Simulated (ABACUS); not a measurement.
## Geometry relaxation of Sn (part 3 of 3)

Continued. System: Sn (I4₁/amd, 2 atoms in the cell). Method: Kohn-Sham DFT of a periodic cell, LDA, GBRV ultrasoft 1.5 LDA, no spin polarisation (ABACUS 3.10.1); cutoff 544.23 eV, 7×7×7 k-mesh, fermi-dirac of 0.05 eV. The structure derives from a Materials Project entry.

Geometry of the input (Å; fractional positions):
```
4.4550  0.0000  0.0000
-3.3067  2.9854  0.0000
-0.5741  -1.4927  4.1580
Sn 0.0000  0.0000  0.0000
Sn 0.7500  0.2500  0.5000
```

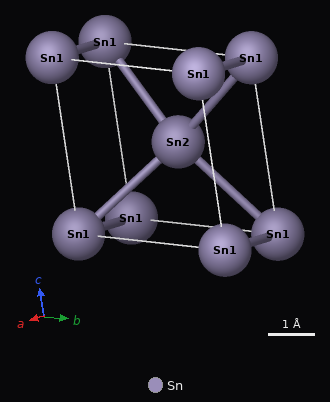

Figure 1. The geometry at step 2 of the log (ball-and-stick view of the reduced cell, seen slightly off an axis; atoms are numbered from 1 in the order of the input).

The program's output, continued:
```
------------------------------------------------------------------------------------------
                       Sn1         0.0000000000         0.0000000000         0.0000000000
                       Sn2         0.0000000000         0.0000000000         0.0000000000
------------------------------------------------------------------------------------------

----------------------------------------------------------------
 TOTAL-STRESS (KBAR)
----------------------------------------------------------------
        -0.5211386219         1.4038954985         0.0000000000
         1.4038954985         2.5888296772         0.0000000000
         0.0000000000         0.0000000000        -1.0611242278
----------------------------------------------------------------
 TOTAL-PRESSURE: 0.335522 KBAR

 Largest gradient in force is 0.000000 eV/A.
 Threshold is 0.005000 eV/A.

 Largest gradient in stress is 2.588830 kbar.
 Threshold is 0.500000 kbar.

 Relaxation is not converged yet!
DIRECT COORDINATES
    atom                   x                   y                   z     mag                  vx                  vy                  vz
taud_Sn1            0.0000000000        0.0000000000        0.0000000000  0.0000        0.0000000000        0.0000000000        0.0000000000
taud_Sn2            0.7500000000        0.2500000000        0.5000000000  0.0000        0.0000000000        0.0000000000        0.0000000000

                          Volume (Bohr^3) = 347.798521
                             Volume (A^3) = 51.538362

 Lattice vectors: (Cartesian coordinate: in unit of a_0)
            +4.343972           +0.012490           +0.000000
            -3.215928           +2.920283           -0.000000
            -0.564022           -1.466387           +4.049918
 Reciprocal vectors: (Cartesian coordinate: in unit of 2 pi/a_0)
            +0.229477           +0.252709           +0.123459
            -0.000982           +0.341352           +0.123459
            -0.000000           +0.000000           +0.246919

 -------------------------------------------
 STEP OF RELAXATION : 4
 -------------------------------------------

[... set-up of the moved cell ...]

 PW ALGORITHM --------------- ION=   4  ELEC=   1--------------------------------
 Notice: Threshold on eigenvalues was too large.
 hsover_error=0.280000 > DRHO=0.000052
 Origin diag ethr = 0.010000
 New diag ethr = 0.000000

 Density error is 0.000041064936
                          Error Threshold = 0.000000185771
----------------------------------------------------------
     Energy           Rydberg                 eV
----------------------------------------------------------
 E_KohnSham     -317.7898495972      -4323.7527210847
 E_Harris       -317.7206404837      -4322.8110827876
 E_Fermi        0.8199864472         11.1564879641
----------------------------------------------------------

[... 2 further cycles ...]
 PW ALGORITHM --------------- ION=   4  ELEC=   4--------------------------------

 Density error is 0.000000000110
                          Error Threshold = 0.000000000154
----------------------------------------------------------
     Energy           Rydberg                 eV
----------------------------------------------------------
 E_KohnSham     -317.7898622394      -4323.7528930909
 E_KS(sigma->0) -317.7895205947      -4323.7482447766
 E_Harris       -317.7898750203      -4323.7530669839
 E_band         -11.0546702214       -150.4065045219
 E_one_elec     -106.2255002194      -1445.2720758836
 E_Hartree      74.0569391412        1007.5963487599
 E_xc           -84.8885533303       -1154.9680202685
 E_Ewald        -200.7320645416      -2731.0998490701
 E_entropy(-TS) -0.0006832894        -0.0092966286
 E_descf        0.0000000000         0.0000000000
 E_exx          0.0000000000         0.0000000000
 E_Fermi        0.8201738992         11.1590383802
----------------------------------------------------------

 charge density convergence is achieved
 final etot is -4323.75289309093 eV
 EFERMI = 11.15903838021 eV

 STATE ENERGY(eV) AND OCCUPATIONS    NSPIN == 1
[... levels at 10 further k points ...]

------------------------------------------------------------------------------------------
 TOTAL-FORCE (eV/Angstrom)
------------------------------------------------------------------------------------------
                       Sn1         0.0000000000         0.0000000000         0.0000000000
                       Sn2         0.0000000000         0.0000000000         0.0000000000
------------------------------------------------------------------------------------------

----------------------------------------------------------------
 TOTAL-STRESS (KBAR)
----------------------------------------------------------------
        -0.4208946497         0.8402866854         0.0000000000
         0.8402866854         1.4405437241         0.0000000000
         0.0000000000         0.0000000000        -0.7440972779
----------------------------------------------------------------
 TOTAL-PRESSURE: 0.091851 KBAR

 Largest gradient in force is 0.000000 eV/A.
 Threshold is 0.005000 eV/A.

 Largest gradient in stress is 1.440544 kbar.
 Threshold is 0.500000 kbar.

 Relaxation is not converged yet!
DIRECT COORDINATES
    atom                   x                   y                   z     mag                  vx                  vy                  vz
taud_Sn1            0.0000000000        0.0000000000        0.0000000000  0.0000        0.0000000000        0.0000000000        0.0000000000
taud_Sn2            0.7500000000        0.2500000000        0.5000000000  0.0000        0.0000000000        0.0000000000        0.0000000000

                          Volume (Bohr^3) = 347.897384
                             Volume (A^3) = 51.553012

 Lattice vectors: (Cartesian coordinate: in unit of a_0)
            +4.340065           +0.019654           +0.000000
            -3.208227           +2.922982           -0.000000
            -0.565919           -1.471318           +4.043700
 Reciprocal vectors: (Cartesian coordinate: in unit of 2 pi/a_0)
            +0.229272           +0.251646           +0.123649
            -0.001542           +0.340424           +0.123649
            -0.000000           +0.000000           +0.247298

 -------------------------------------------
 STEP OF RELAXATION : 5
 -------------------------------------------

[... set-up of the moved cell ...]

 PW ALGORITHM --------------- ION=   5  ELEC=   1--------------------------------
 Notice: Threshold on eigenvalues was too large.
 hsover_error=0.280000 > DRHO=0.000017
 Origin diag ethr = 0.010000
 New diag ethr = 0.000000

 Density error is 0.000000213468
                          Error Threshold = 0.000000061187
----------------------------------------------------------
     Energy           Rydberg                 eV
----------------------------------------------------------
 E_KohnSham     -317.7899081808      -4323.7535181559
 E_Harris       -317.7898726859      -4323.7530352228
 E_Fermi        0.8197973263         11.1539148430
----------------------------------------------------------

 PW ALGORITHM --------------- ION=   5  ELEC=   2--------------------------------

 Density error is 0.000000004368
                          Error Threshold = 0.000000000762
----------------------------------------------------------
     Energy           Rydberg                 eV
----------------------------------------------------------
 E_KohnSham     -317.7898724849      -4323.7530324877
 E_KS(sigma->0) -317.7895427475      -4323.7485461799
 E_Harris       -317.7899791277      -4323.7544834380
 E_band         -11.0638382562       -150.5312420347
 E_one_elec     -106.2621628334      -1445.7708963379
 E_Hartree      74.0704955085        1007.7807925985
 E_xc           -84.8883486212       -1154.9652350583
 E_Ewald        -200.7091970639      -2730.7887210745
 E_entropy(-TS) -0.0006594748        -0.0089726155
 E_descf        0.0000000000         0.0000000000
 E_exx          0.0000000000         0.0000000000
 E_Fermi        0.8197909109         11.1538275574
----------------------------------------------------------

 charge density convergence is achieved
 final etot is -4323.75303248767 eV
 EFERMI = 11.15382755738 eV

 STATE ENERGY(eV) AND OCCUPATIONS    NSPIN == 1
 1/10 kpoint (Cartesian) = 0.00000 0.00000 0.00000 (1575 pws)
       1     -10.410873       0.005831
       2     -10.285997       0.005831
       3     -10.263445       0.005831
       4     -10.223867       0.005831
       5     -10.061709       0.005831
       6     -10.061709       0.005831
       7     -10.047481       0.005831
       8     -10.047481       0.005831
       9      -9.943231       0.005831
      10      -9.817604       0.005831
      11      -0.358890       0.005831
      12       7.707678       0.005831
      13       9.137731       0.005831
      14       9.137731       0.005831
      15      14.262580       0.000000
      16      17.740535       0.000000
      17      17.740535       0.000000
      18      18.217023       0.000000

 2/10 kpoint (Cartesian) = -0.03275 -0.03595 0.01766 (1592 pws)
       1     -10.395569       0.046647
       2     -10.246317       0.046647
       3     -10.245677       0.046647
       4     -10.178883       0.046647
       5     -10.090084       0.046647
       6     -10.078106       0.046647
       7     -10.054890       0.046647
       8     -10.052713       0.046647
       9      -9.952171       0.046647
      10      -9.832805       0.046647
      11       0.058401       0.046647
      12       7.200679       0.046647
      13       9.171897       0.046647
      14      10.418820       0.046647
      15      14.947796       0.000000
      16      15.107107       0.000000
      17      15.690691       0.000000
      18      16.820578       0.000000

 3/10 kpoint (Cartesian) = -0.06551 -0.07190 0.03533 (1607 pws)
       1     -10.358550       0.046647
       2     -10.209738       0.046647
       3     -10.189510       0.046647
       4     -10.158333       0.046647
       5     -10.134940       0.046647
       6     -10.083524       0.046647
       7     -10.052457       0.046647
       8     -10.013101       0.046647
       9      -9.975641       0.046647
      10      -9.865953       0.046647
      11       1.307011       0.046647
      12       6.955903       0.046647
      13       9.402585       0.046647
      14      10.912218       0.046278
      15      12.216832       0.000000
      16      13.230287       0.000000
      17      15.280959       0.000000
      18      15.437929       0.000000

 4/10 kpoint (Cartesian) = -0.09826 -0.10785 0.05299 (1601 pws)
       1     -10.326272       0.046647
       2     -10.217183       0.046647
       3     -10.207084       0.046647
       4     -10.168045       0.046647
       5     -10.132158       0.046647
       6     -10.109404       0.046647
       7     -10.002421       0.046647
       8      -9.974009       0.046647
       9      -9.937254       0.046647
      10      -9.895517       0.046647
      11       3.275301       0.046647
      12       6.264877       0.046647
      13       8.715366       0.046647
      14       9.821645       0.046647
      15      10.027588       0.046647
      16      13.712441       0.000000
      17      14.205134       0.000000
      18      15.846438       0.000000

 5/10 kpoint (Cartesian) = -0.03253 -0.08458 0.03533 (1599 pws)
       1     -10.371215       0.046647
       2     -10.217817       0.046647
       3     -10.188047       0.046647
       4     -10.134494       0.046647
       5     -10.114363       0.046647
       6     -10.100939       0.046647
       7     -10.082104       0.046647
       8     -10.016006       0.046647
       9      -9.966269       0.046647
      10      -9.851425       0.046647
      11       1.115395       0.046647
      12       7.390296       0.046647
      13      10.221837       0.046647
      14      11.217036       0.010274
      15      11.836581       0.000000
      16      12.141145       0.000000
      17      15.454381       0.000000
      18      15.644496       0.000000

 6/10 kpoint (Cartesian) = -0.03231 -0.13321 0.05299 (1598 pws)
       1     -10.343223       0.093294
       2     -10.213075       0.093294
       3     -10.181913       0.093294
       4     -10.167585       0.093294
       5     -10.125383       0.093294
       6     -10.121042       0.093294
       7     -10.022808       0.093294
       8      -9.992659       0.093294
       9      -9.927069       0.093294
      10      -9.875374       0.093294
      11       2.934732       0.093294
      12       6.979009       0.093294
      13       8.544144       0.093294
      14       9.480356       0.093294
      15      11.162745       0.042498
      16      12.971362       0.000000
      17      14.175943       0.000000
      18      15.466458       0.000000

[... levels at 4 further k points ...]

------------------------------------------------------------------------------------------
 TOTAL-FORCE (eV/Angstrom)
------------------------------------------------------------------------------------------
                       Sn1         0.0000000000         0.0000000000         0.0000000000
                       Sn2         0.0000000000         0.0000000000         0.0000000000
------------------------------------------------------------------------------------------

----------------------------------------------------------------
 TOTAL-STRESS (KBAR)
----------------------------------------------------------------
        -0.0188045864        -0.0342332320        -0.0000000000
        -0.0342332320        -0.0946394804        -0.0000000000
        -0.0000000000        -0.0000000000        -0.0056373296
----------------------------------------------------------------
 TOTAL-PRESSURE: -0.039694 KBAR

 Largest gradient in force is 0.000000 eV/A.
 Threshold is 0.005000 eV/A.

 Largest gradient in stress is 0.094639 kbar.
 Threshold is 0.500000 kbar.

 Relaxation is converged!

 --------------------------------------------
 !FINAL_ETOT_IS -4323.7530324876661325 eV
 --------------------------------------------
```

Trajectory as extended XYZ (Å, eV, eV/Å), 5 frames, from step=0 to step=4:
```
2
Lattice="4.4550 0.0000 0.0000 -3.3067 2.9854 0.0000 -0.5741 -1.4927 4.1580" Properties=species:S:1:pos:R:3:forces:R:3 step=0 energy=-4323.71349 pressure_GPa=-3.12
Sn    0.0000    0.0000    0.0000    0.0000   0.0000   0.0000
Sn    2.2275    0.0000    2.0790    0.0000   0.0000   0.0000
2
Lattice="4.3298 0.0088 0.0000 -3.2078 2.9080 -0.0000 -0.5610 -1.4584 4.0380" Properties=species:S:1:pos:R:3:forces:R:3 step=1 energy=-4323.75155 pressure_GPa=0.60
Sn    0.0000    0.0000    0.0000    0.0000   0.0000   0.0000
Sn    2.1649    0.0044    2.0190    0.0000   0.0000   0.0000
2
Lattice="4.3466 0.0076 0.0000 -3.2211 2.9185 -0.0000 -0.5627 -1.4630 4.0541" Properties=species:S:1:pos:R:3:forces:R:3 step=2 energy=-4323.75266 pressure_GPa=0.03
Sn    0.0000    0.0000    0.0000    0.0000   0.0000   0.0000
Sn    2.1733    0.0038    2.0271    0.0000   0.0000   0.0000
2
Lattice="4.3440 0.0125 0.0000 -3.2159 2.9203 -0.0000 -0.5640 -1.4664 4.0499" Properties=species:S:1:pos:R:3:forces:R:3 step=3 energy=-4323.75289 pressure_GPa=0.01
Sn    0.0000    0.0000    0.0000    0.0000   0.0000   0.0000
Sn    2.1720    0.0062    2.0250    0.0000   0.0000   0.0000
2
Lattice="4.3401 0.0197 0.0000 -3.2082 2.9230 -0.0000 -0.5659 -1.4713 4.0437" Properties=species:S:1:pos:R:3:forces:R:3 step=4 energy=-4323.75303 pressure_GPa=-0.00
Sn    0.0000    0.0000    0.0000    0.0000   0.0000   0.0000
Sn    2.1700    0.0098    2.0219    0.0000   0.0000   0.0000
```

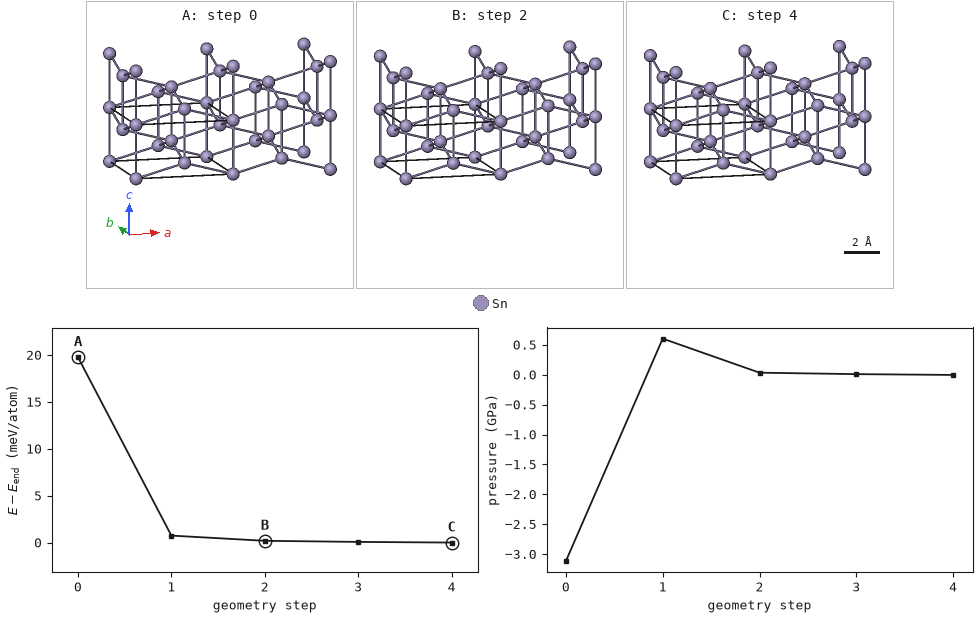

Figure 2. Frames of the relaxation (ball-and-stick view of the cell 2 times as large as that of the calculation, set on its symmetry axes, repeated 2 × 1 × 2, seen slightly off an axis) above the curves, on which the letters mark them (steps are counted from 0).

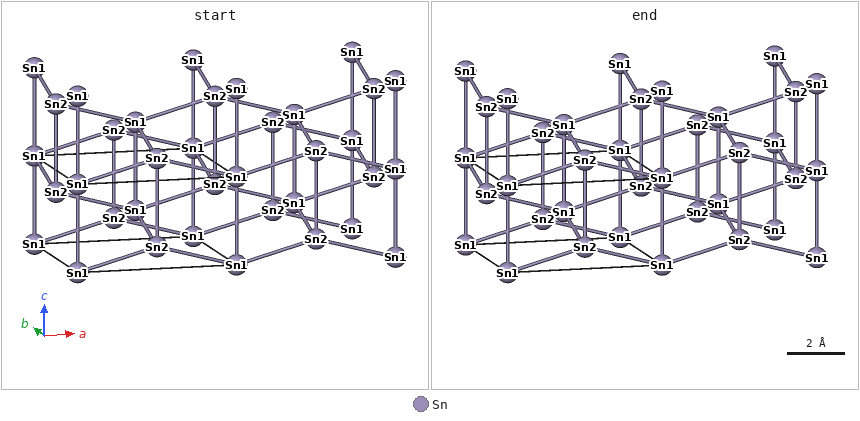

Figure 3. Before (left) and after (right) the relaxation, at one scale (ball-and-stick view of the cell 2 times as large as that of the calculation, set on its symmetry axes, repeated 2 × 1 × 2, seen slightly off an axis). No atom moves by more than 0.005 Å relative to the cell. Cell: a = b 5.880 → 5.719 Å (−2.7 %), c 3.199 → 3.153 Å (−1.4 %). Volume −6.8 %. Among the contacts that change: Sn1–Sn2 3.047 → 2.966 Å, Sn1–Sn1 3.199 → 3.153 Å. The space group stays I4_1/amd (No. 141). After 4 geometry steps the energy has fallen by 19.8 meV per atom. All forces vanish by symmetry, so only the cell relaxes. The pressure goes from −3.12 to 0.00 GPa. (Atoms are counted from 1 in the order of the input.)

Results in brief:

```tsv
quantity	value
outcome	converged
space group (tolerance 0.01 Å)	I4₁/amd (141)
electrons treated	28
free energy	−4323.7530 eV
Fermi energy	11.154 eV
gap on the k-point mesh	none (metallic)
pressure	0.00 GPa
final volume	51.55 Å³
largest force (length of the vector) at the end	under 0.001 eV/Å
final cell	a = 4.340 Å, b = 4.340 Å, c = 4.340 Å, α = 97.58°, β = 97.58°, γ = 137.40°
```

Hardware: 4 MPI ranks of Intel Xeon Platinum 8375C (Ice Lake). The host was shared with other jobs.
